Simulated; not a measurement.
Geometry relaxation of Ta4HN4 (part 1 of 3)

The run: geometry relaxation of Ta4HN4 (slab, 9 atoms in the cell). Method and program: DFT r2SCAN, scalar-relativistic, plane waves, PAW, no spin polarisation.

The structure derives from an entry of the Crystallography Open Database. The input holds or restrains some coordinates. It belongs to a series of runs on one base structure; here: H put at a top N site.

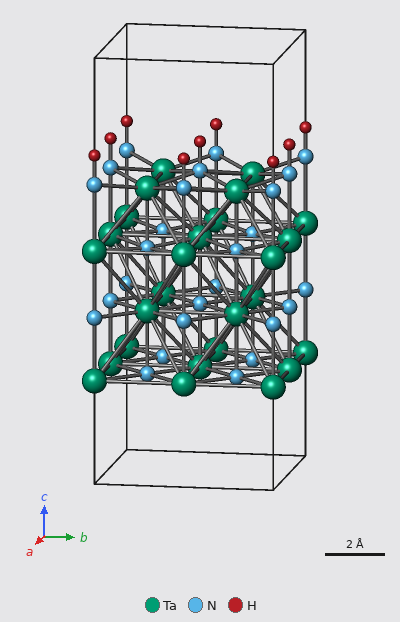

**Figure 1.** The input geometry (ball-and-stick view of the 2 × 2 repeat of the cell, with the vacuum cut short, seen slightly off an axis). An atom can appear more than once, as a periodic image.

### Input file
```yaml
crystal:
  lattice:
    - [3.1088180366, 0.0, 0.0]
    - [0.0, 3.1088180366, 0.0]
    - [0.0, 0.0, 25.5947989454]
  atoms:
    - { symbol: Ta, position: [0.0, 0.0, 0.3320987212] }
    - { symbol: "N", position: [0.5, 0.5, 0.3320987212] }
    - { symbol: Ta, position: [0.5, 0.5, 0.4179859485] }
    - { symbol: "N", position: [0.0, 0.0, 0.4179859485] }
    - { symbol: Ta, position: [0.0, 0.0, 0.5085974457] }
    - { symbol: "N", position: [0.5, 0.5, 0.5037446714] }
    - { symbol: Ta, position: [0.5, 0.5, 0.5852041044] }
    - { symbol: "N", position: [0.0, 0.0, 0.5993797773] }
    - { symbol: H, position: [0.0, 0.0, 0.6392316238] }
basis:
  ecutwfc: 500
kpoints:
  mp_grid: { grid: [9, 9, 1] }
hamiltonian:
  xc: r2scan
scf:
  occupations: { method: gaussian, width: 0.1 }
output:
  forces: true
  eigenvalues: true
  write_density: true
  write_potential: true
  elf: true
  volumetric_format: npy
relax:
  adjacent_minimum: "off"
  f_tol: 0.03
  max_steps: 70
  constraints: [{ sites: [0, 1, 2, 3] }]
efield:
  axis: 3
  dipole_correction: true
  ramp_width: 0.04
```

Command:
```bash
dft run input.yaml --threads 2 --pin off --max-ram 5120MiB --backend cpu --events-out ev --progress --plain --runs-dir out
```

### Log
```
Engine: dft, x86_64-unknown-linux-gnu
Pseudopotentials: kind: paw
Pseudopotential: Ta, paw, valence charge 13, recommended cutoff 500 eV (meta_gga), Ta.paw
Pseudopotential: N, paw, valence charge 5, recommended cutoff 500 eV (meta_gga), N.paw
Pseudopotential: H, paw, valence charge 1, recommended cutoff 500 eV (meta_gga), H.paw
Functional definition: r2SCAN
  parameter k0 = 0.174
  parameter k1 = 0.065
  parameter a1 = 4.9479
  exchange = r2scan_x(k0 = k0, k1 = k1, a1 = a1)
  correlation = r2scan_c
Crystal: 9 atoms, lattice volume = 247.367 Å³
Basis set: ecut = 500 eV, 6273 PW (Γ), exchange–correlation on 96×96×768 points (64 copies of the dense FFT grid, shifted against one another)
Bands: 46, of which v1, the nominal top of the filled ones, is band 37 counted from 1 (36 counted from 0)
Symmetry: 8 space group operations
Space group: P4mm (ITA 99), of the structure as read, at distance tolerance 6.3e-5 Å
k-points: 15 of 81
Non-local potential: Ta, projectors of the file, l = 0: 3, l = 1: 2, l = 2: 2, l = 3: 1
Non-local potential: N, projectors of the file, l = 0: 2, l = 1: 2, l = 2: 1
Non-local potential: H, projectors of the file, l = 0: 2, l = 1: 1
PAW form: soft (Blöchl's): semilocal exchange-correlation on the pseudo side does not see the compensation charge
PAW frozen core: Ta, regenerated for the run's functional (the file was generated under x = pbe(κ = 0.804, μ = 0.2195149727645171), c = pbe(β = 0.06672455060314922))
PAW frozen core: N, regenerated for the run's functional (the file was generated under x = pbe(κ = 0.804, μ = 0.2195149727645171), c = pbe(β = 0.06672455060314922))
PAW one-centre angular grid: Ta, 590 points (default); XC on 160 Gauss nodes
PAW one-centre angular grid: N, 302 points (default); XC on 160 Gauss nodes
PAW one-centre angular grid: H, 302 points (default); XC on 160 Gauss nodes
Initial density: superposition of atomic densities (neutral atoms: chi_scale 0, normalization atom), corrected by the library's trained network
Initial wavefunctions: pseudopotential atomic-orbital guess
Functional: x = r2scan, c = r2scan; τ floored in thin density (d = 2e-4 eV/Å³)
SCF iter   1: F=—  HF=-41337.008662 eV  |F-HF|=—  |Δ(HF+E_count)|=         —  Δρ=7.85e-3  dr2=1.87e0  dr2_τ=5.28e-1  ethr=1.77e-3  p=0.031 e·Å  D=2.26e-2 V/Å  ΔV_dip=-0.58 eV  dr2_dipole=5.45e-1  V_vac-E_F(+/−)=2.92/3.50 eV  ⟨swp⟩=9.5  Hψ=3754  notcnv=0
efield: sawtooth ramp at fractional position 0.9657 (placed from the atoms, in the widest stretch of the axis that holds none; the zero of the levels goes with the place), width 0.0400; the density the first Hamiltonian is built on has a dipole p = 0.031 e·Å; the dipole correction subtracts the counter field D = 2.26e-2 V/Å, which shifts the + side's vacuum level by -0.58 eV against the − side's; the planar-averaged density in the ramp window peaks in size at 6.2e-6 e/Å³
preconditioner: auto → LDOS  [metal: Δε(μ)=0.039 eV  Ē_g=9.980 eV  σ=0.100 eV  W_gap=0.22  n_scr=46 (ndim 8)  ℏωp=15.1 eV  f_vac=0.575  D(μ)=3.39/eV (n_scr^D=12)  β→1.0]
SCF iter   2: F=—  HF=-41337.173108 eV  |F-HF|=—  |Δ(HF+E_count)|=   1.64e-1  Δρ=3.77e-3  dr2=3.63e-1  dr2_τ=1.41e-2  ethr=1.77e-3  p=0.047 e·Å  D=3.45e-2 V/Å  ΔV_dip=-0.88 eV  dr2_dipole=8.22e-2  V_vac-E_F(+/−)=2.68/3.56 eV  ⟨swp⟩=3.3  Hψ=993  notcnv=0  defer=44
SCF iter   3: F=—  HF=-41337.169097 eV  |F-HF|=—  |Δ(HF+E_count)|=   4.01e-3  Δρ=1.04e-3  dr2=5.58e-3  dr2_τ=2.07e-4  ethr=4.98e-4  p=0.036 e·Å  D=2.61e-2 V/Å  ΔV_dip=-0.67 eV  dr2_dipole=3.83e-4  V_vac-E_F(+/−)=2.91/3.58 eV  ⟨swp⟩=2.0  Hψ=752  notcnv=0  defer=44
SCF iter   4: F=—  HF=-41337.172772 eV  |F-HF|=—  |Δ(HF+E_count)|=   3.68e-3  Δρ=7.24e-4  dr2=3.17e-3  dr2_τ=2.93e-4  ethr=7.64e-6  p=0.032 e·Å  D=2.33e-2 V/Å  ΔV_dip=-0.60 eV  dr2_dipole=8.54e-4  V_vac-E_F(+/−)=3.00/3.60 eV  ⟨swp⟩=3.2  Hψ=1434  notcnv=0  defer=44
SCF iter   5: F=—  HF=-41337.172525 eV  |F-HF|=—  |Δ(HF+E_count)|=   2.47e-4  Δρ=1.39e-4  dr2=1.28e-4  dr2_τ=8.00e-6  ethr=4.34e-6  p=0.031 e·Å  D=2.25e-2 V/Å  ΔV_dip=-0.58 eV  dr2_dipole=1.68e-8  V_vac-E_F(+/−)=3.03/3.61 eV  ⟨swp⟩=2.0  Hψ=924  notcnv=0  defer=44
SCF iter   6: F=—  HF=-41337.172582 eV  |F-HF|=—  |Δ(HF+E_count)|=   5.67e-5  Δρ=7.40e-5  dr2=4.67e-5  dr2_τ=2.57e-6  ethr=1.75e-7  p=0.029 e·Å  D=2.14e-2 V/Å  ΔV_dip=-0.55 eV  dr2_dipole=1.72e-6  V_vac-E_F(+/−)=3.07/3.62 eV  ⟨swp⟩=3.7  Hψ=1473  notcnv=0  defer=44
SCF iter   7: F=-41337.172578 eV  HF=-41337.172580 eV  |F-HF|=1.45e-6  |Δ(HF+E_count)|=   1.89e-6  Δρ=3.11e-5  dr2=5.37e-6  dr2_τ=3.24e-7  ethr=3.08e-8  p=0.029 e·Å  D=2.13e-2 V/Å  ΔV_dip=-0.55 eV  dr2_dipole=2.33e-8  V_vac-E_F(+/−)=3.08/3.62 eV  ⟨swp⟩=26.6  Hψ=8800  notcnv=0
SCF 1 converged in 7 iterations: F = -41337.172578 eV  dr2 = 5.37e-6
  greatest PAW one-centre occupation: 0.998 electrons in one spin orbital (limit 2), on the Ta atom at site 6 (counted from 0), in its partial waves of l = 0
relax step   1: F+E_penalty+E_count = -41337.17257832 eV  Δ(F+E_penalty+E_count) = +0.000e0 eV  max|allowed force component| = 1.352e0 eV/Å  Δτ_max = 0.0000 Å  (7 SCF iters, dr2 threshold 2.25e-5 eV, accepted)
Initial density: handed on by an earlier stage of this run
Initial wavefunctions: those handed on with the density
iter 1 solved again at ethr=4.93e-4 eV; its pass at ethr=3.10e-3 eV (dr2=3.60e-1 eV) is discarded
SCF iter   1: F=—  HF=-41337.528371 eV  |F-HF|=—  |Δ(HF+E_count)|=         —  Δρ=1.38e-2  dr2=3.79e-1  dr2_τ=8.27e-1  ethr=4.93e-4  p=0.029 e·Å  D=2.13e-2 V/Å  ΔV_dip=-0.55 eV  dr2_dipole=3.23e-2  V_vac-E_F(+/−)=3.11/3.66 eV  ⟨swp⟩=2.0  Hψ=3065  notcnv=0  defer=23
efield: sawtooth ramp at fractional position 0.9657 (handed on by an earlier solve), width 0.0400; the density the first Hamiltonian is built on has a dipole p = 0.029 e·Å; the dipole correction subtracts the counter field D = 2.13e-2 V/Å, which shifts the + side's vacuum level by -0.55 eV against the − side's; the planar-averaged density in the ramp window peaks in size at 1.5e-6 e/Å³
preconditioner: auto → LDOS  [metal: Δε(μ)=0.044 eV  Ē_g=9.829 eV  σ=0.100 eV  W_gap=0.25  n_scr=46 (ndim 8)  ℏωp=15.1 eV  f_vac=0.568  D(μ)=4.66/eV (n_scr^D=14)  β→1.0]
SCF iter   2: F=—  HF=-41337.619526 eV  |F-HF|=—  |Δ(HF+E_count)|=   9.12e-2  Δρ=3.68e-3  dr2=1.42e-1  dr2_τ=4.38e-3  ethr=4.93e-4  p=0.039 e·Å  D=2.88e-2 V/Å  ΔV_dip=-0.74 eV  dr2_dipole=6.71e-2  V_vac-E_F(+/−)=2.91/3.65 eV  ⟨swp⟩=3.3  Hψ=1265  notcnv=0  defer=23
SCF iter   3: F=—  HF=-41337.607830 eV  |F-HF|=—  |Δ(HF+E_count)|=   1.17e-2  Δρ=1.29e-3  dr2=6.04e-3  dr2_τ=6.79e-4  ethr=1.95e-4  p=0.061 e·Å  D=4.44e-2 V/Å  ΔV_dip=-1.14 eV  dr2_dipole=7.78e-4  V_vac-E_F(+/−)=2.54/3.68 eV  ⟨swp⟩=2.3  Hψ=1024  notcnv=0  defer=23
SCF iter   4: F=—  HF=-41337.609890 eV  |F-HF|=—  |Δ(HF+E_count)|=   2.06e-3  Δρ=7.63e-4  dr2=5.16e-3  dr2_τ=2.81e-4  ethr=8.28e-6  p=0.065 e·Å  D=4.73e-2 V/Å  ΔV_dip=-1.21 eV  dr2_dipole=1.28e-3  V_vac-E_F(+/−)=2.47/3.68 eV  ⟨swp⟩=2.9  Hψ=1205  notcnv=0  defer=37
SCF iter   5: F=—  HF=-41337.609325 eV  |F-HF|=—  |Δ(HF+E_count)|=   5.65e-4  Δρ=1.03e-4  dr2=5.71e-5  dr2_τ=7.24e-6  ethr=7.07e-6  p=0.068 e·Å  D=5.00e-2 V/Å  ΔV_dip=-1.28 eV  dr2_dipole=1.91e-5  V_vac-E_F(+/−)=2.41/3.69 eV  ⟨swp⟩=2.0  Hψ=994  notcnv=0  defer=37
SCF iter   6: F=-41337.609333 eV  HF=-41337.609339 eV  |F-HF|=5.89e-6  |Δ(HF+E_count)|=   1.40e-5  Δρ=3.36e-5  dr2=1.18e-5  dr2_τ=3.84e-7  ethr=7.82e-8  p=0.068 e·Å  D=4.96e-2 V/Å  ΔV_dip=-1.27 eV  dr2_dipole=2.78e-6  V_vac-E_F(+/−)=2.42/3.69 eV  ⟨swp⟩=30.4  Hψ=9390  notcnv=0
SCF 2 converged in 6 iterations: F = -41337.609333 eV  dr2 = 1.18e-5
relax step   2: F+E_penalty+E_count = -41337.60933332 eV  Δ(F+E_penalty+E_count) = -4.368e-1 eV  max|allowed force component| = 1.602e0 eV/Å  Δτ_max = 0.1960 Å  (6 SCF iters, dr2 threshold 1.00e-4 eV, accepted)
iter 1 solved again at ethr=9.48e-4 eV; its pass at ethr=3.10e-3 eV (dr2=6.92e-1 eV) is discarded
SCF iter   1: F=—  HF=-41337.571578 eV  |F-HF|=—  |Δ(HF+E_count)|=         —  Δρ=1.49e-2  dr2=6.98e-1  dr2_τ=1.65e0  ethr=9.48e-4  p=0.068 e·Å  D=4.96e-2 V/Å  ΔV_dip=-1.27 eV  dr2_dipole=5.04e-3  V_vac-E_F(+/−)=2.42/3.68 eV  ⟨swp⟩=1.3  Hψ=2988  notcnv=0  defer=29
efield: sawtooth ramp at fractional position 0.9657 (handed on by an earlier solve), width 0.0400; the density the first Hamiltonian is built on has a dipole p = 0.068 e·Å; the dipole correction subtracts the counter field D = 4.96e-2 V/Å, which shifts the + side's vacuum level by -1.27 eV against the − side's; the planar-averaged density in the ramp window peaks in size at 2.3e-6 e/Å³
preconditioner: auto → LDOS  [metal: Δε(μ)=0.077 eV  Ē_g=9.760 eV  σ=0.100 eV  W_gap=0.41  n_scr=46 (ndim 8)  ℏωp=15.1 eV  f_vac=0.566  D(μ)=3.45/eV (n_scr^D=12)  β→1.0]
SCF iter   2: F=—  HF=-41337.979011 eV  |F-HF|=—  |Δ(HF+E_count)|=   4.07e-1  Δρ=5.79e-3  dr2=3.98e-1  dr2_τ=1.66e-2  ethr=9.48e-4  p=0.063 e·Å  D=4.61e-2 V/Å  ΔV_dip=-1.18 eV  dr2_dipole=1.55e-2  V_vac-E_F(+/−)=2.42/3.60 eV  ⟨swp⟩=4.5  Hψ=1367  notcnv=0  defer=32
SCF iter   3: F=—  HF=-41337.926993 eV  |F-HF|=—  |Δ(HF+E_count)|=   5.20e-2  Δρ=1.46e-3  dr2=3.86e-2  dr2_τ=7.42e-4  ethr=5.45e-4  p=0.069 e·Å  D=5.07e-2 V/Å  ΔV_dip=-1.30 eV  dr2_dipole=1.38e-2  V_vac-E_F(+/−)=2.25/3.55 eV  ⟨swp⟩=2.8  Hψ=1184  notcnv=0  defer=42
SCF iter   4: F=—  HF=-41337.925822 eV  |F-HF|=—  |Δ(HF+E_count)|=   1.17e-3  Δρ=5.22e-4  dr2=7.09e-3  dr2_τ=4.28e-5  ethr=5.29e-5  p=0.076 e·Å  D=5.59e-2 V/Å  ΔV_dip=-1.43 eV  dr2_dipole=2.57e-3  V_vac-E_F(+/−)=2.11/3.54 eV  ⟨swp⟩=1.9  Hψ=824  notcnv=0  defer=42
SCF iter   5: F=—  HF=-41337.925885 eV  |F-HF|=—  |Δ(HF+E_count)|=   6.30e-5  Δρ=3.64e-4  dr2=9.06e-4  dr2_τ=5.13e-5  ethr=9.71e-6  p=0.082 e·Å  D=6.02e-2 V/Å  ΔV_dip=-1.54 eV  dr2_dipole=6.62e-5  V_vac-E_F(+/−)=1.97/3.51 eV  ⟨swp⟩=2.2  Hψ=966  notcnv=0  defer=41
SCF iter   6: F=—  HF=-41337.925700 eV  |F-HF|=—  |Δ(HF+E_count)|=   1.85e-4  Δρ=7.61e-5  dr2=2.91e-5  dr2_τ=2.30e-6  ethr=1.24e-6  p=0.083 e·Å  D=6.10e-2 V/Å  ΔV_dip=-1.56 eV  dr2_dipole=2.93e-6  V_vac-E_F(+/−)=1.95/3.51 eV  ⟨swp⟩=2.5  Hψ=1148  notcnv=0  defer=41
SCF iter   7: F=-41337.925701 eV  HF=-41337.925704 eV  |F-HF|=2.89e-6  |Δ(HF+E_count)|=   3.75e-6  Δρ=3.39e-5  dr2=4.73e-6  dr2_τ=7.59e-7  ethr=3.99e-8  p=0.084 e·Å  D=6.13e-2 V/Å  ΔV_dip=-1.57 eV  dr2_dipole=7.59e-7  V_vac-E_F(+/−)=1.94/3.51 eV  ⟨swp⟩=28.0  Hψ=8927  notcnv=0
SCF 3 converged in 7 iterations: F = -41337.925701 eV  dr2 = 4.73e-6
relax step   3: F+E_penalty+E_count = -41337.92570106 eV  Δ(F+E_penalty+E_count) = -3.164e-1 eV  max|allowed force component| = 1.434e0 eV/Å  Δτ_max = 0.1951 Å  (7 SCF iters, dr2 threshold 1.00e-4 eV, accepted)
iter 1 solved again at ethr=1.49e-3 eV; its pass at ethr=3.10e-3 eV (dr2=1.09e0 eV) is discarded
```

The r2SCAN relaxation behind this (9 atoms in its input) needed 60 s on 2 threads of AMD EPYC 9R45 (Zen 5), with a peak memory of 0.98 GiB. The host was shared, so the time is rough. The program was a development build.
